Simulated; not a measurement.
ZnSi$_{31}$: several calculations on one system

Part 1: Relaxation

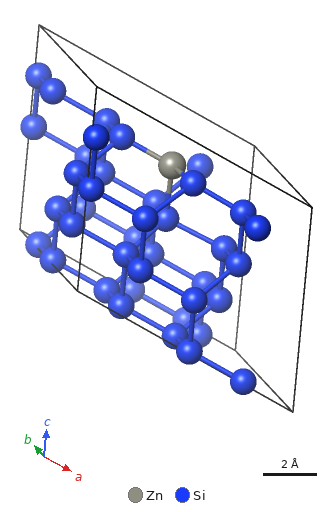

A defect cell of composition ZnSi31, before the relaxation. The picture is a ball-and-stick view of the cell of the calculation (origin shifted), seen slightly off an axis.

Case: Zn on a Si site (a), charge +0, atoms relaxed at the host's cell.

Computed with an electronic-structure code, DFT r2SCAN, scalar-relativistic, plane waves, PAW.

Input file:
```yaml
crystal:
  lattice:
    - [-5.44370238, 5.44370238, -5.44370238]
    - [5.44370238, -5.44370238, -5.44370238]
    - [-5.44370238, -5.44370238, 5.44370238]
  atoms:
    - { symbol: Zn, position: [0.4865625691, -0.000700925, 0.2506569758] }
    - { symbol: Si, position: [0.25, 0.0, 0.5] }
    - { symbol: Si, position: [0.0, 0.0, 0.75] }
    - { symbol: Si, position: [0.75, 0.75, 0.25] }
    - { symbol: Si, position: [0.75, 0.0, 0.0] }
    - { symbol: Si, position: [0.5, 0.75, 0.5] }
    - { symbol: Si, position: [0.25, 0.75, 0.75] }
    - { symbol: Si, position: [0.0, 0.5, 0.25] }
    - { symbol: Si, position: [0.0, 0.75, 0.0] }
    - { symbol: Si, position: [0.75, 0.5, 0.5] }
    - { symbol: Si, position: [0.5, 0.5, 0.75] }
    - { symbol: Si, position: [0.25, 0.25, 0.25] }
    - { symbol: Si, position: [0.25, 0.5, 0.0] }
    - { symbol: Si, position: [0.0, 0.25, 0.5] }
    - { symbol: Si, position: [0.75, 0.25, 0.75] }
    - { symbol: Si, position: [0.5, 0.25, 0.0] }
    - { symbol: Si, position: [0.7460573231, 0.2524192343, 0.5011487038] }
    - { symbol: Si, position: [0.5, 0.25, 0.75] }
    - { symbol: Si, position: [0.25, 0.25, 0.0] }
    - { symbol: Si, position: [0.0, 0.0, 0.5] }
    - { symbol: Si, position: [0.0, 0.25, 0.25] }
    - { symbol: Si, position: [0.75, 0.0, 0.75] }
    - { symbol: Si, position: [0.4815698426, 0.000690886, -0.0125318927] }
    - { symbol: Si, position: [0.25, 0.75, 0.5] }
    - { symbol: Si, position: [0.2544189859, 0.0051098103, 0.2506343142] }
    - { symbol: Si, position: [0.0, 0.75, 0.75] }
    - { symbol: Si, position: [0.75, 0.75, 0.0] }
    - { symbol: Si, position: [0.5, 0.5, 0.5] }
    - { symbol: Si, position: [0.5178304585, 0.7543072441, 0.2552221415] }
    - { symbol: Si, position: [0.25, 0.5, 0.75] }
    - { symbol: Si, position: [0.0, 0.5, 0.0] }
    - { symbol: Si, position: [0.75, 0.5, 0.25] }
  host:
    lattice:
      - [0.0, 2.72185119, 2.72185119]
      - [2.72185119, 0.0, 2.72185119]
      - [2.72185119, 2.72185119, 0.0]
    atoms:
      - { symbol: Si, position: [0.75, 0.75, 0.75] }
      - { symbol: Si, position: [0.5, 0.5, 0.5] }
basis:
  ecutwfc: 500
  xc_grid: 3
kpoints:
  mp_grid: { grid: [2, 2, 2], shift: [0.5, 0.5, 0.5] }
hamiltonian:
  xc: r2scan
scf:
  occupations: { method: gaussian, width: 0.01 }
output:
  forces: true
  stress: false
  eigenvalues: true
  charged_corrections:
    defect_position: [0.5, 0.0, 0.25]
    epsilon: [[11.7104, 0.0, 0.0], [0.0, 11.7104, 0.0], [0.0, 0.0, 11.7104]]
  write_density: true
  write_potential: true
  elf: true
  volumetric_format: npy
relax:
  adjacent_minimum: "off"
  f_tol: 0.025
  max_steps: 45
```

Launched with:
```bash
dft run input.yaml --threads 8 --pin off --max-ram 20480MiB --backend cpu --events-out ev --progress --plain --runs-dir out
```

### Where does the relaxation end?

The energy falls by 0.451 eV per cell of the calculation in 3 accepted moves (5 points after the start). Largest force component: 1.7 eV/Å at the start, 0.016 eV/Å at the end. The line search rejected the trial steps at points 3, 4 of the run, counted from 0. The largest move is that of Si23, 0.15 Å along [3 −1 1]. Largest moves by element: Si 0.15 Å, Zn 0.12 Å. The cell doesn't change. Some distances before and after: Zn1–Si25 2.208 → 2.399 Å, Si5–Si23 2.496 → 2.351 Å, Si4–Si29 2.219 → 2.335 Å, Si16–Si23 2.258 → 2.353 Å. Bond angles that change, for instance: Si7–Si23–Si16 116.6° → 110.5°, Si25–Zn1–Si29 116.9° → 111.3°, Zn1–Si29–Si4 115.9° → 110.3°. Cost: 84 s on 8 threads of Arm Neoverse V1 (shared host), peak memory 2.4 GiB.

The end point in the same view:

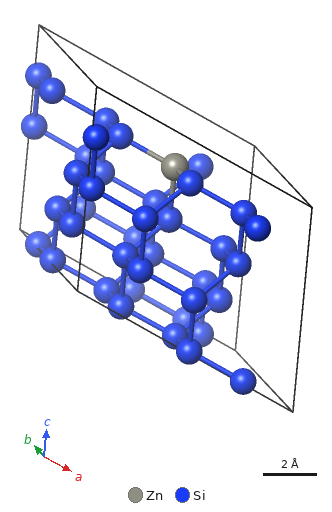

Part 2: Relaxation

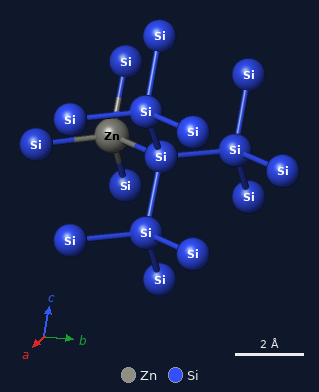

This is the input geometry for a relaxation of a defect cell of composition ZnSi$_{31}$ (cell charge −2). Style: ball-and-stick. Shown: the atoms within 4.2 Å of the atom that moves most (axes of the conventional cell (2 times the calculation's cell)), slightly off an axis. Lengths and directions refer to the drawn axes.

Case: Zn on a Si site (a), charge -2, atoms relaxed at the host's cell.

All numbers below come from DFT r2SCAN, scalar-relativistic, plane waves, PAW.

Input file:
```yaml
crystal:
  lattice:
    - [-5.44370238, 5.44370238, -5.44370238]
    - [5.44370238, -5.44370238, -5.44370238]
    - [-5.44370238, -5.44370238, 5.44370238]
  atoms:
    - { symbol: Zn, position: [0.4952778966, 0.0019715174, 0.2511920494] }
    - { symbol: Si, position: [0.2475836831, 0.0007944688, 0.4982068818] }
    - { symbol: Si, position: [-0.0005141437, 0.0004963456, 0.7497616498] }
    - { symbol: Si, position: [0.7486238129, 0.7482995637, 0.2497823592] }
    - { symbol: Si, position: [0.7478647256, 0.0001216813, -0.0020545875] }
    - { symbol: Si, position: [0.49974868, 0.7495363019, 0.498150582] }
    - { symbol: Si, position: [0.2502758199, 0.7512956303, 0.7482595937] }
    - { symbol: Si, position: [-0.0005556095, 0.5004515388, 0.2498232641] }
    - { symbol: Si, position: [-0.0008289983, 0.7523610427, 0.0013720663] }
    - { symbol: Si, position: [0.7511570053, 0.5005162113, 0.5018020631] }
    - { symbol: Si, position: [0.4995294959, 0.5006104246, 0.7499155025] }
    - { symbol: Si, position: [0.246581055, 0.2491621631, 0.2498358032] }
    - { symbol: Si, position: [0.250950584, 0.5004424611, 0.0009397444] }
    - { symbol: Si, position: [-0.000294798, 0.2522862069, 0.5019390687] }
    - { symbol: Si, position: [0.7522254831, 0.2533104047, 0.7514653935] }
    - { symbol: Si, position: [0.4991534828, 0.2483603954, -0.0015786038] }
    - { symbol: Si, position: [0.749360133, 0.2516577087, 0.501855811] }
    - { symbol: Si, position: [0.4995707729, 0.2505086101, 0.7489764964] }
    - { symbol: Si, position: [0.2491360992, 0.2493303565, -0.0001443451] }
    - { symbol: Si, position: [-0.0013005182, 0.0005420424, 0.5000953639] }
    - { symbol: Si, position: [-0.002138712, 0.2506981493, 0.2499597876] }
    - { symbol: Si, position: [0.7499627128, 0.0008852872, 0.749050897] }
    - { symbol: Si, position: [0.4930904699, -0.0014371877, -0.0060586832] }
    - { symbol: Si, position: [0.2491341084, 0.7504113702, 0.4979368492] }
    - { symbol: Si, position: [0.2498467584, 0.0024459191, 0.2496871704] }
    - { symbol: Si, position: [0.0002630706, 0.7515193911, 0.7506500052] }
    - { symbol: Si, position: [0.7484958388, 0.750036716, -0.0005392993] }
    - { symbol: Si, position: [0.4992379764, 0.4994069556, 0.4996299161] }
    - { symbol: Si, position: [0.5057524155, 0.7506168361, 0.250441071] }
    - { symbol: Si, position: [0.2505137393, 0.5011840784, 0.75023812] }
    - { symbol: Si, position: [0.0009576451, 0.5022524108, 0.0016922392] }
    - { symbol: Si, position: [0.7496420016, 0.4988469979, 0.2499241585] }
  host:
    lattice:
      - [0.0, 2.72185119, 2.72185119]
      - [2.72185119, 0.0, 2.72185119]
      - [2.72185119, 2.72185119, 0.0]
    atoms:
      - { symbol: Si, position: [0.75, 0.75, 0.75] }
      - { symbol: Si, position: [0.5, 0.5, 0.5] }
total_charge: -2
basis:
  ecutwfc: 500
  xc_grid: 3
kpoints:
  mp_grid: { grid: [2, 2, 2], shift: [0.5, 0.5, 0.5] }
hamiltonian:
  xc: r2scan
scf:
  occupations: { method: gaussian, width: 0.01 }
output:
  forces: true
  stress: false
  eigenvalues: true
  charged_corrections:
    defect_position: [0.5, 0.0, 0.25]
    epsilon: [[11.7104, 0.0, 0.0], [0.0, 11.7104, 0.0], [0.0, 0.0, 11.7104]]
  write_density: true
  write_potential: true
  elf: true
  volumetric_format: npy
relax:
  adjacent_minimum: "off"
  f_tol: 0.025
  max_steps: 45
```

Command:
```bash
dft run input.yaml --threads 8 --pin off --max-ram 20480MiB --backend cpu --events-out ev --progress --plain --runs-dir out
```

Q: Predict the outcome.

A: Over 2 accepted moves (3 points after the start) the energy falls by 92.5 meV per cell of the calculation. Largest force component: 0.85 eV/Å at the start, 0.0022 eV/Å at the end. 1 step only repeated the SCF at the same geometry. The largest moves, 0.068 Å, are those of Si23 and Si29. Si23 goes along [−1 −2 −2]. Largest moves by element: Si 0.068 Å, Zn 0.047 Å. The cell stays as it was. Among the contacts that change: Zn1–Si23 2.408 → 2.339 Å, Zn1–Si29 2.402 → 2.339 Å, Si5–Si23 2.385 → 2.344 Å, Zn1–Si17 2.371 → 2.339 Å. Among the angles between lasting bonds that change: Si7–Si23–Si16 111.3° → 108.4°, Si25–Zn1–Si29 112.0° → 109.5°, Si22–Si5–Si23 109.2° → 111.2°. The run took 55 s on 8 threads of Arm Neoverse V1 (shared host), peak memory 2.4 GiB.

Step by step:

```json
{"step": "0", "E − E(0), meV/atom": "0.00", "largest force component, eV/Å": "0.8485", "note": ""}
{"step": "1", "E − E(0), meV/atom": "-2.66", "largest force component, eV/Å": "0.1974", "note": ""}
{"step": "2", "E − E(0), meV/atom": "-2.89", "largest force component, eV/Å": "0.0022", "note": ""}
{"step": "3", "E − E(0), meV/atom": "-2.89", "largest force component, eV/Å": "0.0022", "note": "same geometry, SCF repeated"}
```

The end point in the same view:

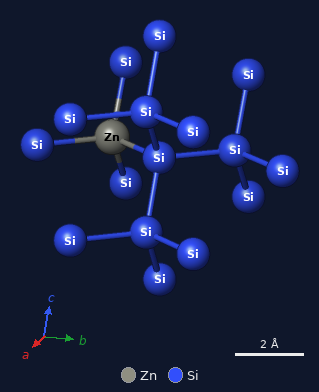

Limits of the set-up: the cell is charged, on a uniform background, and energies carry no finite-size correction.

Part 3: Defect

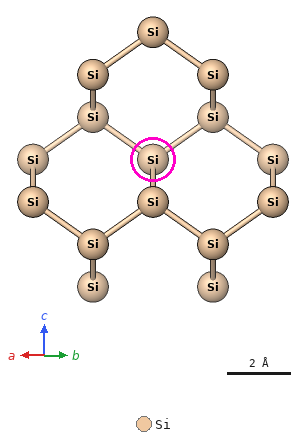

Perfect Si. A ball-and-stick model of the atoms within 5.4 Å of one point, in a slice 4.2 Å thick across the line of sight, seen along [110].

These are results of DFT r2SCAN, scalar-relativistic, plane waves, PAW, not measurements. Set-up: plane-wave cutoff 500 eV; k-point mesh 2 × 2 × 2; occupations gaussian; smearing width 0.01 eV; mesh shifted by (0.5, 0.5, 0.5); no spin polarisation. The cell is small and the k-mesh coarse, so the numbers are rough. The axes drawn are those of the host's conventional cell.

A silicon atom is replaced by zinc at the ringed place, in charge state 0. The supercell has 32 sites, and the atoms are relaxed at the host's cell.

Q: Predict the relaxed surroundings of the defect.

A: In the host the Si atom has 4 Si at 2.36 Å; the Zn atom ends with 4 Si at 2.40 Å. Of the host's atoms, a silicon atom moves furthest from its site, by 0.06 Å.

The relaxed defect, seen from the same direction:

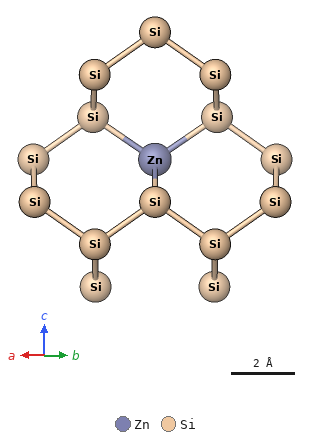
